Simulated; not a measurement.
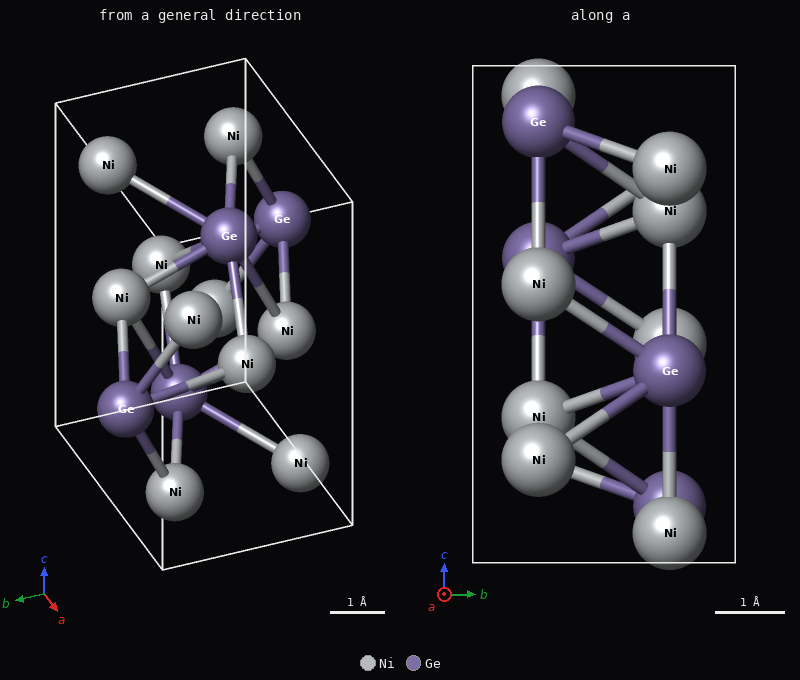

Structure drawing (ball-and-stick), viewed from a general direction and along the a axis. Thin lines show the conventional unit cell, with boundary atoms drawn in all their periodic places.

Sticks mark Ge–Ni up to 3.02 Å (cut-off distances).

**What ratio of elements does the structure have?**

Ni2Ge. The cell holds 8 Ni, 4 Ge, counting shared atoms by their share.

**To which lattice type does it belong?**

Primitive orthorhombic.

**Which space group does it belong to?**

Pnma (No. 62), with Ni on 4c, Ni on 4c and Ge on 4c.

**How far does the bonding extend?**

The bonds build a three-dimensional framework.

Provenance: a structure listed in the Materials Project. The final geometry of a relaxation with DFT PBE, scalar-relativistic, plane waves, PAW is shown.

Run time: the PBE cell relaxation behind this (12 atoms in its input) took 86 s on 4 threads of Intel Xeon 6975P-C (Granite Rapids), with a peak memory of 1.8 GiB. The host was shared with other jobs. The program was a development build.
